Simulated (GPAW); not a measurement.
System: HfO₂, space group P4_2/nmc (No. 137).

Starting cell:
```yaml
crystal:
  lattice:
    - [3.58980, 0.00000, 0.00000]
    - [0.00000, 3.58980, 0.00000]
    - [0.00000, 0.00000, 5.18704]
  atoms:
    - { symbol: Hf, position: [0.00000, 0.00000, 0.00000] }
    - { symbol: Hf, position: [0.50000, 0.50000, 0.50000] }
    - { symbol: O, position: [0.00000, 0.50000, 0.20256] }
    - { symbol: O, position: [0.00000, 0.50000, 0.70256] }
    - { symbol: O, position: [0.50000, 0.00000, 0.29744] }
    - { symbol: O, position: [0.50000, 0.00000, 0.79744] }
```

How it was computed, with GPAW 26.7.0: PAW DFT in plane waves, on a grid or in atomic orbitals, no spin polarisation; elastic constants in Voigt order on the axes of the given cell. Level: PBE with D3.

k mesh 7×7×5; occupations Fermi–Dirac; smearing width 0.05 eV; potentials GPAW PAW data sets (gpaw data 1.2.1); wave cutoff 800 eV; read at relaxed cell; program settings basis pw, grid held yes.

The cell shown is the relaxed one, at which the result was read.

What does the calculation give for the sound velocities against the direction of travel in the xz plane, from the elastic constants and the density?

Along x the longitudinal wave runs at 6.02 km/s and the transverse ones at 4.17 and 1.56 km/s; along y the longitudinal wave runs at 6.02 km/s and the transverse ones at 4.17 and 1.56 km/s; along z the longitudinal wave runs at 5.44 km/s and the transverse ones at 1.56 and 1.56 km/s; along x + y they run at 6.83, 2.63 and 1.56 km/s (density 10.5 g/cm³). Over all directions E runs from 87 to 449 GPa, a ratio of 5.2, a strong anisotropy. E is 232 GPa along x, 232 GPa along y and 297 GPa along z, and 101 GPa along the body diagonal x + y + z. The Hill averages are K = 192 GPa and G = 71 GPa; K/G = 2.71.

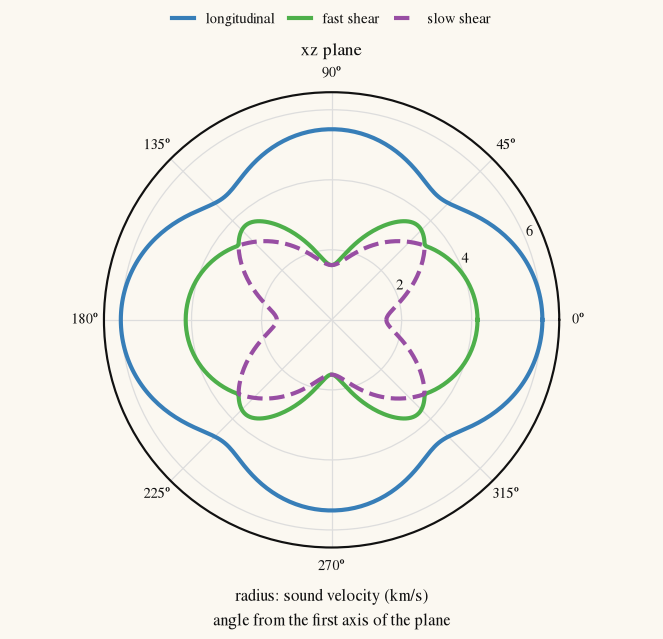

Run time: the PBE+D3 elastic-constant run behind this (6 atoms in its input) took 67 min of wall time on one thread of Intel Xeon Platinum 8488C (Sapphire Rapids). The host was shared with other jobs, which can slow a run.
